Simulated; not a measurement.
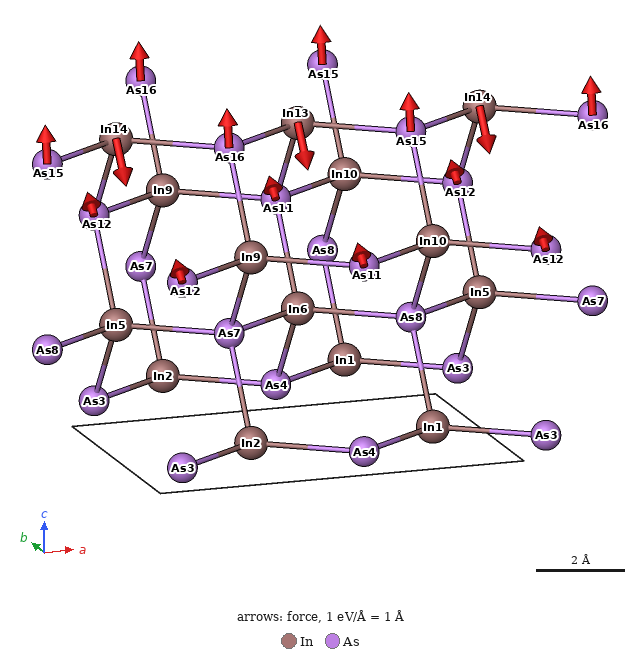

Starting geometry of a slab of composition InAs (cut from the F-43m phase) with the computed forces as red arrows. A ball-and-stick model of the cell of the calculation, outlined in the plane, without the vacuum (origin shifted), seen slightly off an axis.

Case: clean slab, lower planes held. The slab is the (1 1 0) face of InAs. 8 atoms are held fixed.

All numbers below come from DFT PBE, scalar-relativistic, plane waves, PAW.

Input file:
```yaml
crystal:
  lattice:
    - [8.7493989332, 0.0, 0.0]
    - [0.0, 6.186759317, 0.0]
    - [0.0, 0.0, 22.5620491999]
  atoms:
    - { symbol: In, position: [0.25, 0.5, 0.3545777216] }
    - { symbol: In, position: [0.75, 0.5, 0.3545777216] }
    - { symbol: As, position: [0.5, 0.25, 0.3545777216] }
    - { symbol: As, position: [0.0, 0.25, 0.3545777216] }
    - { symbol: In, position: [0.5, 0.0, 0.4515259072] }
    - { symbol: In, position: [0.0, 0.0, 0.4515259072] }
    - { symbol: As, position: [0.75, 0.75, 0.4515259072] }
    - { symbol: As, position: [0.25, 0.75, 0.4515259072] }
    - { symbol: In, position: [0.75, 0.5, 0.5484740928] }
    - { symbol: In, position: [0.25, 0.5, 0.5484740928] }
    - { symbol: As, position: [0.0, 0.25, 0.5484740928] }
    - { symbol: As, position: [0.5, 0.25, 0.5484740928] }
    - { symbol: In, position: [0.0, 0.0, 0.6454222784] }
    - { symbol: In, position: [0.5, 0.0, 0.6454222784] }
    - { symbol: As, position: [0.25, 0.75, 0.6454222784] }
    - { symbol: As, position: [0.75, 0.75, 0.6454222784] }
basis:
  ecutwfc: 420
kpoints:
  mp_grid: { grid: [2, 3, 1] }
hamiltonian:
  xc: pbe
scf:
  occupations: { method: gaussian, width: 0.1 }
output:
  forces: true
  eigenvalues: true
  write_density: true
  write_potential: true
  elf: true
  volumetric_format: npy
relax:
  adjacent_minimum: "off"
  f_tol: 0.03
  max_steps: 70
  constraints: [{ sites: [0, 1, 2, 3, 4, 5, 6, 7] }]
efield:
  axis: 3
  dipole_correction: true
  ramp_width: 0.04
```

Run as
```bash
dft run input.yaml --threads 4 --pin off --max-ram 10240MiB --backend cpu --events-out ev --progress --plain --runs-dir out
```

Question: What follows when this structure is relaxed?

Answer: It isn't relaxed: the largest force vector, on In atoms, is 1.18 eV/Å. The final displacements follow the starting forces only in part (cosine between the two patterns 0.85). Over 4 geometry steps the energy falls by 0.975 eV per cell of the calculation. The largest force component left free by the constraints goes from 0.95 to 0.012 eV/Å. The largest moves, 0.56 Å, are those of In13 and In14. In13 goes at 41° to the normal (−c side). Largest moves by element: In 0.56 Å, As 0.30 Å. The cell doesn't change. Some distances before and after: As7–In9 2.679 → 2.769 Å, As11–In13 2.679 → 2.634 Å, In13–As15 2.679 → 2.647 Å, In5–As12 2.679 → 2.708 Å. Bond angles that change, for instance: In10–As15–In13 109.5° → 91.8°, In5–As12–In14 109.5° → 95.8°, As11–In13–As15 109.5° → 123.1°. The run took 2.3 min on 4 threads of Arm Neoverse V2 (shared host), peak memory 2.6 GiB.
